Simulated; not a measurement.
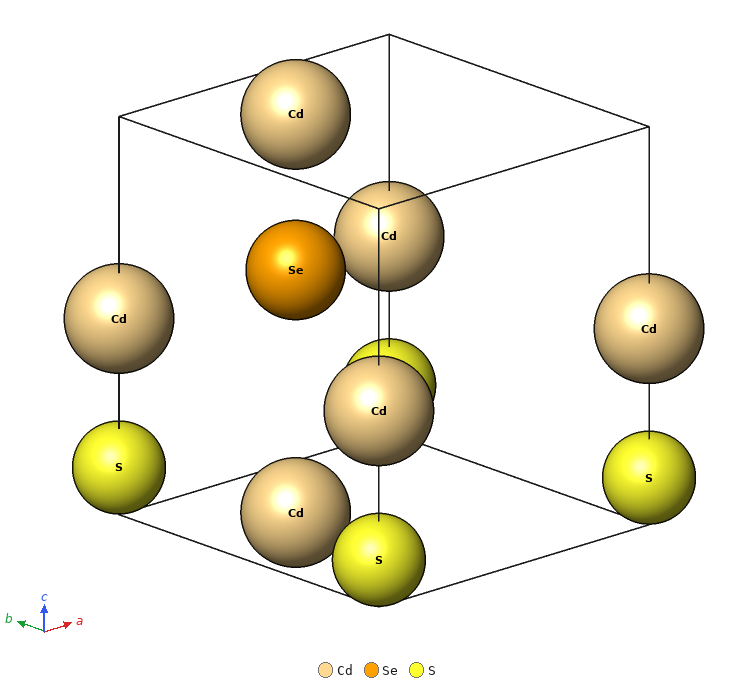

Shown here is a spheres-only view of the crystal, taken from a general direction. Lines trace the edges of the conventional unit cell.

Q: What is the formula unit?

A: Cd2SeS. The cell holds 2 Cd, 1 Se, 1 S, counting shared atoms by their share.

Q: State the lattice type.

A: Primitive hexagonal lattice; the crystal system is trigonal.

Q: Which of the 230 space groups is it?

A: P3m1 (No. 156), with Cd on 1a, Cd on 1b, Se on 1b and S on 1a.

The structure comes from a structure listed in the Materials Project. The cell was then strained or its atoms displaced on purpose. A calculation with the program used it as input.

Run time: the r2SCAN single point behind this (4 atoms in its input) needed 19 s (wall time) on 4 threads of Arm Neoverse V1, with a peak memory of 0.72 GiB. The host was shared with other jobs. The program was a development build.
